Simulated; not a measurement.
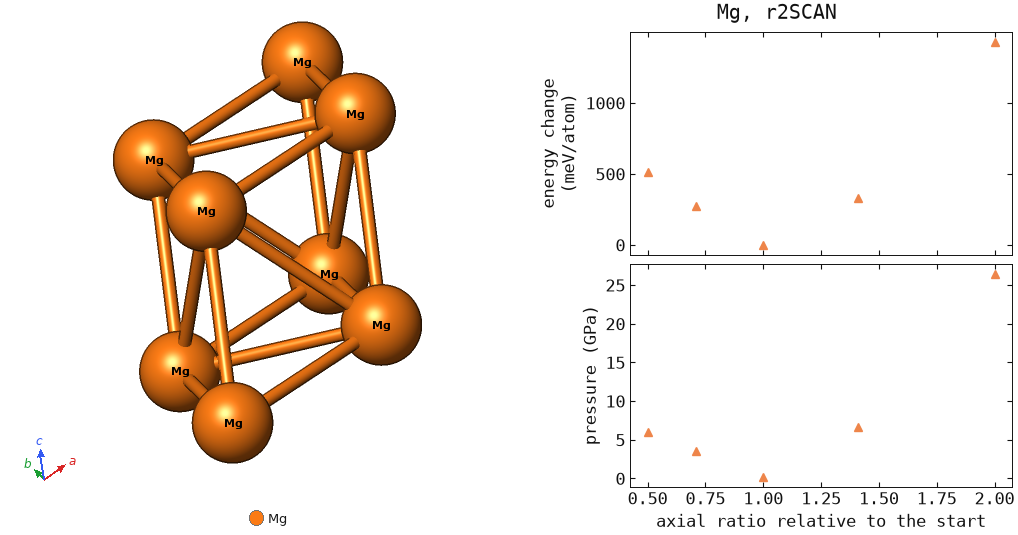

The picture above shows the energy change and pressure against relative axial ratio for Mg, space group Fm-3m (No. 225). The cell is drawn beside the plot.

Cell as given: a = 3.174 Å, b = 3.174 Å, c = 3.174 Å, α = 60.00°, β = 60.00°, γ = 60.00°; 1 atom.

Computed with an electronic-structure code: deformation of a crystal at fixed volume, lengths along the axis scaled against those across it, fractional coordinates fixed, by plane-wave density functional theory with PAW datasets, free energies less that of the undisturbed cell, pressure positive in compression; scalar-relativistic. Level: r2SCAN, no spin polarisation.

```
       setting                                             value
   wave cutoff                                            500 eV
        k mesh                                          20×20×20
   occupations                                          Gaussian
smearing width                                           0.15 eV
       k shift                            (0, 0, 0) (mesh steps)
         start                                          as given
          path                                          trigonal
axis direction  (0.5774, 0.5774, 0.5774) (Cartesian unit vector)
```

Give the values behind the plot as a table.

```
axial ratio relative to the start  energy change (meV/atom)  pressure (GPa)
                             0.50                       511             5.9
                             0.71                       274             3.5
                             1.00                         0             0.2
                             1.41                       328             6.6
                             2.00                      1429            26.5
```

Caveats: reference crystal is not relaxed.

Run times: 5 of the runs behind this (r2SCAN single point) needed 3.9 to 11 s of wall time each (median 9.4 s), on one thread (processor not recorded). Launch command: `dft run input.yaml --threads 1 --pin off --max-ram 1228MiB --backend cpu --events-out ev --progress --plain --runs-dir out`. The program was a development build.
